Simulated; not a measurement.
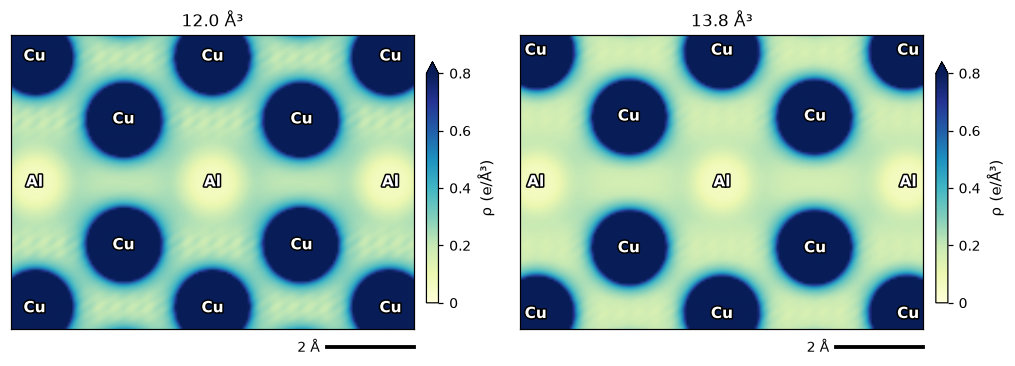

AlCu₃. The valence charge density (pseudo) of cells scaled evenly to different volumes (given per atom above each panel), on the (11̄0) plane of each (indices in the axes of the cell below), at one length scale and on one colour scale.

A structure from a database of computed crystals, not necessarily the ambient phase; computed without spin polarisation.

Theory: DFT PBE, scalar-relativistic, plane waves, PAW.

The largest cell:

```
Al Cu
1.0
     0.00000    3.02168    3.02168
     3.02168    0.00000    3.02168
     3.02168    3.02168    0.00000
Al Cu
1 3
Direct
  0.00000 0.00000 0.00000
  0.50000 0.50000 0.50000
  0.25000 0.25000 0.25000
  0.75000 0.75000 0.75000
```

| volume (Å³/atom) | Al–Cu contact in the plane (Å) | ρ at its midpoint (e/Å³) | pressure (GPa) | 
| --- | --- | --- | --- |
| 12.04 | 2.501 | 0.285 | 5.9 | 
| 12.54 | 2.535 | ? | ? | 
| 13.79 | 2.617 | 0.239 | −10.1 | 

What values belong in the row with question marks?

Answer. Over the known rows ln ρ falls by 1.52 per Å of Al–Cu distance (the line through the two), which gives 0.271 e/Å³ at 2.535 Å; the calculation gives 0.271 e/Å³. For the pressure, a straight line in volume between the neighbouring rows gives 1.3 GPa; the calculation gives 0.0, lower because pressure rises ever faster on compression.

Cost: 3 timed runs behind this (PBE single point; inputs of 4 atoms) took 8 to 68 s of wall time each, on one thread of Intel Xeon Platinum 8259CL (Skylake/Cascade Lake). Launch command: `dft run input.yaml --threads 1 --pin off --max-ram 2560MiB --backend cpu --events-out ev --progress --plain --runs-dir out`. The hosts were shared with other jobs. The program was a development build.
